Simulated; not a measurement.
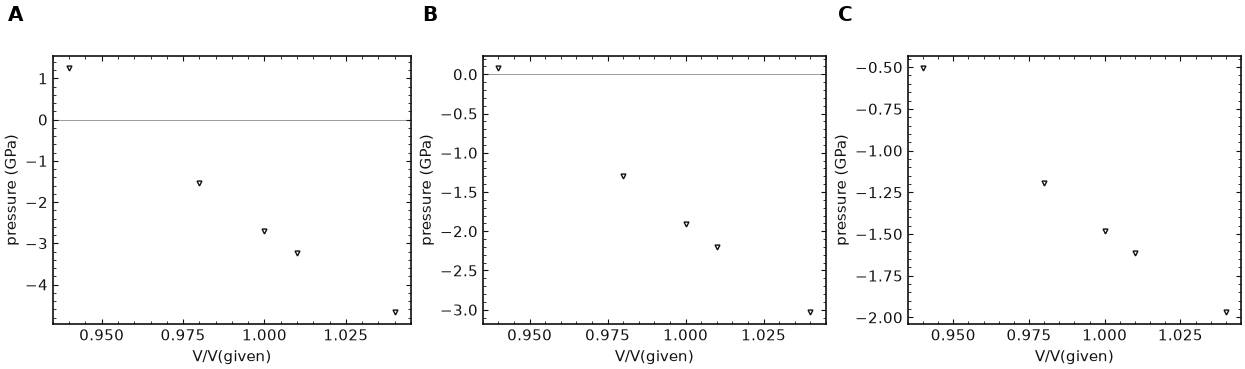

Each panel shows the pressure against V/V(given) for one of these solids: Ba₂N, R-3m (No. 166), 33.8 Å³/atom; CdS, P6_3mc (No. 186), 25.0 Å³/atom; K₂Se, Fm-3m (No. 225), 37.7 Å³/atom.

How it was computed, with an electronic-structure code: periodic Kohn-Sham DFT of a crystal at fixed atoms, scaled to the stated factor times the given cell; pressure positive in compression, energy less spherical unpolarised free atoms. Level: LDA.

> Which panel belongs to which solid?

A is CdS (pressure from −4.659 GPa to 1.244 GPa); B is Ba₂N (pressure from −3.025 GPa to 0.076 GPa); C is K₂Se (pressure from −1.966 GPa to −0.507 GPa).

For Ba₂N, limits of the calculation: field gradient without spin-orbit coupling on heavy atoms; no gap: field gradients move with the k mesh; no spin-orbit coupling on heavy atoms; the atomic fractions, and in a volume scan the shape, are frozen while scaling, which makes layered, chain and framework solids too stiff.

For CdS, limits of the calculation: field gradient without spin-orbit coupling on heavy atoms; the atomic fractions, and in a volume scan the shape, are frozen while scaling, which makes layered, chain and framework solids too stiff.

For K₂Se, limits of the calculation: PAW files made with PBE; the volumes run don't bracket the minimum of the energy, so any equilibrium value is extrapolated.

Timing: 15 timed runs behind this (inputs of 3 to 4 atoms) needed 3.3 to 62 s of wall time each (median 22 s), on one thread of Arm Neoverse V1 or Arm Neoverse V2. Launch command: `dft run input.yaml --threads 1 --pin off --max-ram 4096MiB --backend cpu --events-out ev --progress --plain --runs-dir out`. The hosts were shared, so the times are rough. The program was a development build.
